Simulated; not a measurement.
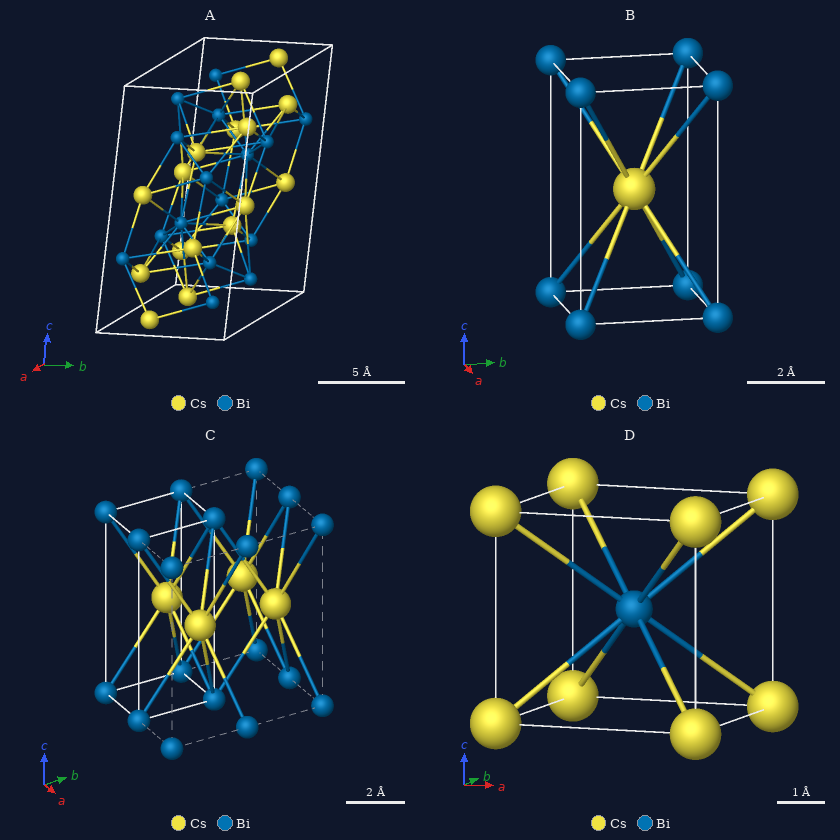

Four structures of CsBi, each relaxed to rest (conventional cells in solid outline, small ones repeated, each panel with its own scale). Method: DFT PBE, scalar-relativistic, plane waves, PAW, without spin polarisation.

### Give the type and space group of each panel.

A: 32 atoms a cell on a primitive monoclinic lattice, P2_1/c; B: 2 atoms a cell on a primitive tetragonal lattice, P4/mmm; C: 2 atoms a cell on a primitive hexagonal lattice, P-6m2; D: caesium chloride (CsCl, B2) type, Pm-3m.

### Rank them by energy, lowest first.

A, then B (+181 meV/atom), C (+333 meV/atom) and D (+439 meV/atom), energies at zero smearing.

### Collect the results in a table.

| panel | structure | E − E(lowest) (meV/atom) | volume (Å³/atom) | gap (eV) |
| --- | --- | --- | --- | --- |
| A | P2_1/c | 0 | 53.1 | 0.32 |
| B | P4/mmm | 181 | 41.5 | metal |
| C | P-6m2 | 333 | 42.5 | metal |
| D | Pm-3m | 439 | 47.8 | metal |

Some of these may be structure types tried for this composition rather than known phases, and the most stable form need not be among them. Gaps are taken on the k-mesh, the band path or extra points of each run.

Wall time of the runs: PBE single point (2 runs, 2 atoms), 27 to 71 s each on one thread; PBE cell relaxation (2 runs, 2 to 32 atoms), 17 s to 60 min each on 1 to 4 threads. They ran on various Arm Neoverse and Intel Xeon processors (where recorded). This isn't a like-for-like benchmark. Some hosts were shared, and the program was a development build.
